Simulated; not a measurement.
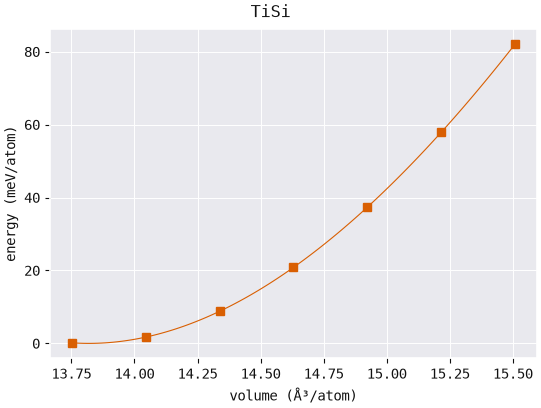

The plot gives the computed energy against volume for TiSi, space group Cmmm (No. 65).

Structure:
```
Ti Si
1.0
     1.81618   -2.11762    0.00000
     1.81618    2.11762    0.00000
     0.00000    0.00000    3.80393
Ti Si
1 1
Direct
  0.50000 0.50000 0.00000
  0.00000 0.00000 0.50000
```

How it was computed, with an electronic-structure code: plane-wave DFT, no spin polarisation; energies at scaled volumes of the given cell, shape and fractions fixed, counted from the fit's minimum, third-order Birch-Murnaghan fit. Level: LDA.

- k mesh: 10×10×7
- occupations: Fermi–Dirac
- smearing width: 0.05 eV
- potentials: built-in PAW
- wave cutoff: 420 eV
- density cutoff: 1680 eV

From this curve and the settings, what does the calculation give for the pressure at the same points?

The pressure falls from 0.73 GPa at volume 13.75 Å³/atom to −14.14 GPa at 15.51 Å³/atom, and changes sign near 13.82 Å³/atom.

```
volume (Å³/atom)  pressure (GPa)
           13.75            0.73
           14.04           -2.41
           14.34           -5.27
           14.63           -7.85
           14.92          -10.18
           15.22          -12.27
           15.51          -14.14
```

Note: the atomic fractions, and in a volume scan the shape, are frozen while scaling, which makes layered, chain and framework solids too stiff.

Time and hardware: the LDA equation of state behind this (2 atoms in its input) needed 13 s on 2 threads of Arm Neoverse V1. The host was shared, so the time is rough. The program was a development build.
